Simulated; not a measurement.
# InTe (Fm-3m): charge-density difference against the sublattices

A script is to give a charge-density difference against the sublattices; the system is InTe (Fm-3m).

All numbers are computed with an electronic-structure code through its Python package. Level of theory: DFT LDA, plane waves, PAW.

### Step 1. Starting point

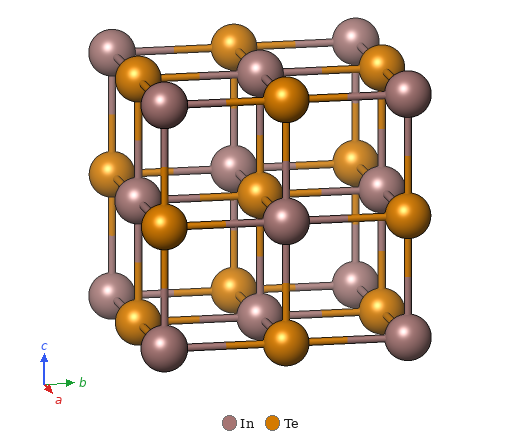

The starting structure, viewed slightly off an axis; indium brown, tellurium orange. The cell is the conventional one. Atoms on cell faces are repeated.

No structure file is read: the coordinates are typed or built in the script.

### Step 2. Script

The input, drho_inte.py:

```python
# -*- coding: utf-8 -*-
"""Charge transfer in InTe from a density difference."""

from dataclasses import dataclass

import dft as az
import numpy as np


@dataclass
class Settings:
    occupations: str = "fermi_dirac"
    smearing_width: float = 0.1
    cutoff_ev: int = 460
    kgrid: tuple[int, ...] = (7, 7, 7)


settings = Settings()

vectors0 = np.array([
    [0.0, 3.08, 3.08],
    [3.08, 0.0, 3.08],
    [3.08, 3.08, 0.0],
])
sites = [
    ("In", (0.0, 0.0, 0.0)),
    ("Te", (0.5, 0.5, 0.5)),
]


def crystal_on(cell):
    crystal = az.Crystal(lattice=az.Lattice.of(cell))
    for symbol, position in sites:
        crystal = crystal.atom(symbol, position)
    return crystal

# one cutoff and one grid for all runs, so that the fields can be subtracted
def solve(crystal):
    return (
        crystal.calculation()
        .functional(az.Functional.LDA)
        .occupations(settings.occupations, width=settings.smearing_width)
        .basis(settings.cutoff_ev, grid_basis="typed")
        .kpoints(*settings.kgrid)
        .density()  # keep the density on its grid
        .run(threads=1)
    )


whole = solve(crystal_on(vectors0))
difference = whole.density().channels[0].density_e_per_ang3.copy()
binding = whole.report["free_energy_ev"]
for element in ["In", "Te"]:
    part = az.Crystal(lattice=az.Lattice.of(vectors0))
    for symbol, position in sites:
        if symbol == element:
            part = part.atom(symbol, position)
    alone = solve(part)
    difference -= alone.density().channels[0].density_e_per_ang3
    binding -= alone.report["free_energy_ev"]
    print(f"{element} sublattice: {alone.report['n_electrons']:g} electrons, {alone.report['n_iterations']} iterations")

voxel = abs(np.linalg.det(vectors0)) / difference.size
print(f"energy of the crystal less its unpolarised sublattices: {binding / len(sites):.4f} eV/atom")
print(f"net charge of the difference {difference.sum() * voxel:.5f} e, charge moved {0.5 * np.abs(difference).sum() * voxel:.3f} e")
print(f"extremes {difference.min():.4f} and {difference.max():.4f} e/A^3")
for (symbol, position) in sites:
    index = tuple(int(round(p * n)) % n for p, n in zip(position, difference.shape))
    print(f"  change of the pseudo-density at the grid point nearest {symbol}: {difference[index]:+.4f} e/A^3")
profile = difference.mean(axis=(0, 1))
print("planar mean along the third vector:", np.round(profile[:: max(len(profile) // 12, 1)], 4))
```

### Step 3. What the engine is handed

The package turns the script's settings into the engine's input (first run):

```yaml
crystal:
  lattice:
    - [0.0, 3.08, 3.08]
    - [3.08, 0.0, 3.08]
    - [3.08, 3.08, 0.0]
  atoms:
    - { symbol: In, position: [0.0, 0.0, 0.0] }
    - { symbol: Te, position: [0.5, 0.5, 0.5] }
basis:
  ecutwfc: 460.0
  fft_grid_basis: typed
kpoints:
  mp_grid:
    grid: [7, 7, 7]
hamiltonian:
  xc: lda
scf:
  occupations:
    method: fermi_dirac
    width: 0.1
output:
  write_density: true
```

### Step 4. The run

The run is started by

```sh
> python drho_inte.py
```

The program printed:

```text
In sublattice: 13 electrons, 7 iterations
Te sublattice: 16 electrons, 6 iterations
energy of the crystal less its unpolarised sublattices: -1.8616 eV/atom
net charge of the difference 0.00000 e, charge moved 0.350 e
extremes -0.0313 and 0.0692 e/A^3
  change of the pseudo-density at the grid point nearest In: +0.0692 e/A^3
  change of the pseudo-density at the grid point nearest Te: +0.0124 e/A^3
planar mean along the third vector: [-0.0077 -0.0066 -0.0036  0.0013  0.0055  0.0057  0.0028 -0.0004 -0.0018
 -0.0004  0.0028  0.0057  0.0055  0.0013 -0.0036 -0.0066]
```

Wall time 2.9 s (1 thread of Arm Neoverse V2, shared host); peak memory 0.38 GiB.

### Step 5. Inputs of later runs

The engine's inputs for the other runs:

Run 2, against run 1:

```diff
@@ -8 +7,0 @@
-    - { symbol: Te, position: [0.5, 0.5, 0.5] }
```

Run 3, against run 1:

```diff
@@ -7 +6,0 @@
-    - { symbol: In, position: [0.0, 0.0, 0.0] }
```

### Step 6. Run by run

One row for each of the 3 runs:

```tsv
run	system	energy (eV/atom)	volume (Å³/atom)	SCF cycles	CPU time (s)
1	InTe (2 atoms)	-6142.4608	29.22	7	1.1
2	In (1 atom)	-5455.9559	58.44	7	0.57
3	Te (1 atom)	-6825.2425	58.44	6	0.61
```

Energies are free energies F = E - TS of the smeared occupations. Totals carry meaning only in balanced differences at one level of theory.

### Step 7. What came out

| quantity | value |
| --- | --- |
| charge moved | 0.350 e |
| crystal less its sublattices | -1.8616 eV/atom |
| runs compared | 3 |

In words: All 3 runs converged, in 6 to 7 cycles. Reading the output:
- The mesh is modest for a metal, so energies are good to some meV an atom at best, and derived values to several per cent.
- The fields are valence quantities on the plane-wave grid; their values near the nuclei depend on the potentials.
- The structure is a deposited one; the phase is the one named, whichever is stable at ambient conditions.
- The fields are smooth valence densities, so values at the nuclei aren't all-electron ones; the sublattices are artificial, unpolarised references.
